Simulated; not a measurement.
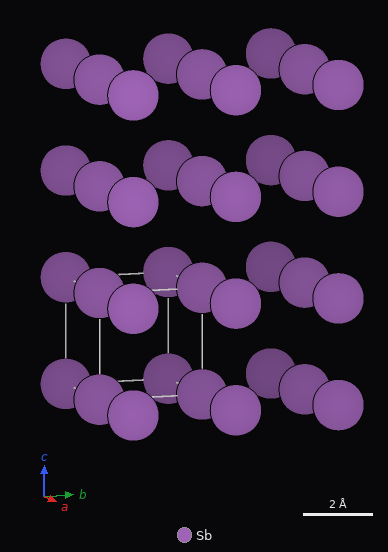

This is a symmetric starting cell of Sb. Style: spheres-only. Shown: the cell of the calculation, repeated 2 × 2 × 3 with one cell outlined, slightly off an axis.

These are results of DFT PBEsol, scalar-relativistic, plane waves, PAW, not measurements. (plane-wave cutoff 420 eV; k-point mesh 12 × 12 × 12; occupations gaussian; smearing width 0.1 eV; no spin polarisation)

Now this is done to it. The cell is strained by −9.2 % along [1 1 1] and +2.8 % across it (volume −3.9 %), the atoms keeping their fractional coordinates. No relaxation follows. The starting cell wasn't computed here and needn't be at equilibrium, so the pressure needn't be due to the change alone.

Input file:
```yaml
crystal:
  lattice:
    - [3.1235336, -0.1264, -0.1264]
    - [-0.1264, 3.1235336, -0.1264]
    - [-0.1264, -0.1264, 3.1235336]
  atoms:
    - { symbol: Sb, position: [0.0, 0.0, 0.0] }
basis:
  ecutwfc: 420
kpoints:
  mp_grid: { grid: [12, 12, 12] }
hamiltonian:
  xc: pbesol
scf:
  occupations: { method: gaussian, width: 0.1 }
output:
  forces: true
  stress: true
  eigenvalues: true
  populations: true
```

> What does the calculation give for the changed structure?

Some distances before and after: Sb–Sb 3.160 → 3.129 Å. The space group (tolerance 0.01 Å) goes from Pm-3m (No. 221) to R-3m (No. 166). The pressure is −3.3 GPa (not all of it need come from the change, since the unchanged cell can be under pressure at this level too). The principal stresses (compression positive) are −1.5 GPa along [1 1 1] and −4.1 GPa across it. All forces vanish by symmetry.

The changed structure in the same view:

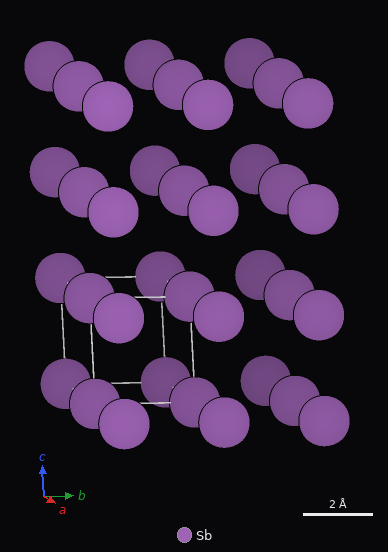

Cost: the PBEsol single point behind this needed 9.2 s (wall time) on one thread (processor not recorded). The program was a development build.
